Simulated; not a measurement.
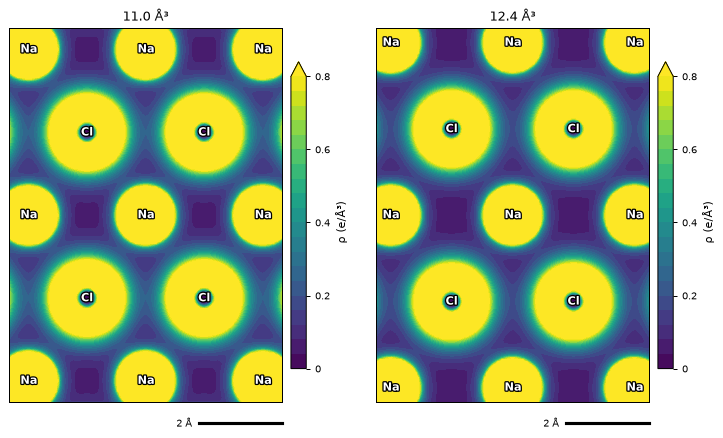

NaCl. The valence charge density (pseudo) of cells scaled evenly to different volumes (given per atom above each panel), on the (11̄0) plane of each (indices in the axes of the cell below), at one length scale and on one colour scale.

The calculation used DFT, PBE, PAW with the program's default frozen-core files, scalar-relativistic.

The largest cell:

```
Na Cl
1.0
     2.91609    0.00000    0.00000
     0.00000    2.91609    0.00000
     0.00000    0.00000    2.91609
Na Cl
1 1
Direct
  0.00000 0.00000 0.00000
  0.50000 0.50000 0.50000
```

| volume (Å³/atom) | Na–Cl contact in the plane (Å) | ρ at its midpoint (e/Å³) | pressure (GPa) | gap on the mesh (eV) | 
| --- | --- | --- | --- | --- |
| 11.00 | 2.427 | 0.296 | 82.1 | 4.11 | 
| 11.35 | 2.452 | ? | ? | ? | 
| 12.40 | 2.525 | 0.242 | 51.4 | 4.59 | 

What values belong in the row with question marks?

Over the known rows ln ρ falls by 2.06 per Å of Na–Cl distance (the line through the two), which gives 0.281 e/Å³ at 2.452 Å; the calculation gives 0.281 e/Å³. For the pressure, a straight line in volume between the neighbouring rows gives 74.4 GPa; the calculation gives 73.0, lower because pressure rises ever faster on compression. For the gap on the mesh, a straight line in volume between the neighbouring rows gives 4.23 eV; the calculation gives 4.24.

Timing: 3 timed runs behind this (inputs of 2 atoms) took 1.9 to 2.2 s of wall time each, on one thread of Arm Neoverse V1. Launch command: `dft run input.yaml --threads 1 --pin off --max-ram 3072MiB --backend cpu --events-out ev --progress --plain --runs-dir out`. The hosts were shared, and the program was a development build.
